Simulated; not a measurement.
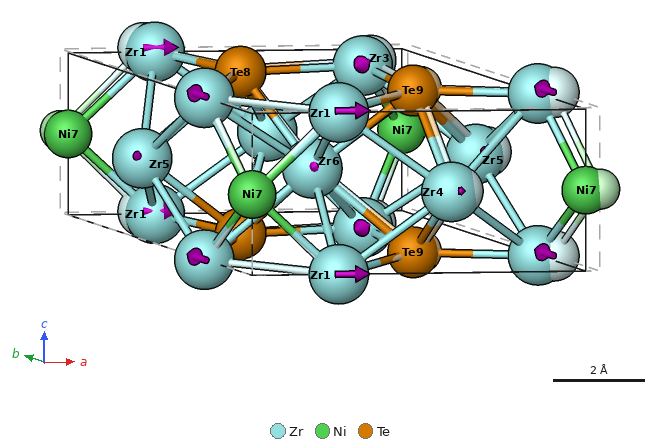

A symmetric starting cell of Zr₆NiTe₂, drawn pale, and a changed version of it, drawn solid. The purple arrows show how the atoms are displaced (without the part that the change of the cell carries along), magnified 5 times. Besides, the cell is strained by −1.0 % along c and −4.0 % across it (volume −8.7 %). A ball-and-stick model of the cell of the calculation, seen from a free direction.

Theory: DFT PBEsol, scalar-relativistic, plane waves, PAW. Settings: plane-wave cutoff 420 eV; k-point mesh 6 × 6 × 10; occupations gaussian; smearing width 0.1 eV; no spin polarisation.

### Describe the displacements and the computed response.

The Zr atoms are displaced by up to 0.16 Å (root mean square over those that move 0.12 Å) relative to the cell. No relaxation follows. The starting cell wasn't computed here and needn't be at equilibrium, so pressure and forces aren't due to the change alone. Among the bonded contacts that change: Te–Zr 3.007 → 2.781 Å, Zr–Zr 3.306 → 3.102 to 3.200 Å, Zr–Zr 3.180 → 3.334 Å, Te–Zr 2.985 → 2.910 Å. The space group stays P-62m (No. 189). The pressure is 8.6 GPa (not all of it need come from the change, since the unchanged cell can be under pressure at this level too). The principal stresses (compression positive) are 3.4 GPa along c and 11.2 GPa across it. The largest forces, 2.5 eV/Å, act on 3 Zr atoms of the calculation's cell. The forces point straight back along the displacements (cosine −0.98).

Timing: the PBEsol single point behind this (9 atoms in its input) took 16 s (wall time) on 2 threads of Intel Xeon 6975P-C (Granite Rapids), with a peak memory of 0.79 GiB. Launch command: `dft run input.yaml --threads 2 --pin off --max-ram 3584MiB --backend cpu --events-out ev --progress --plain --runs-dir out`. The host was shared, and the program was a development build.
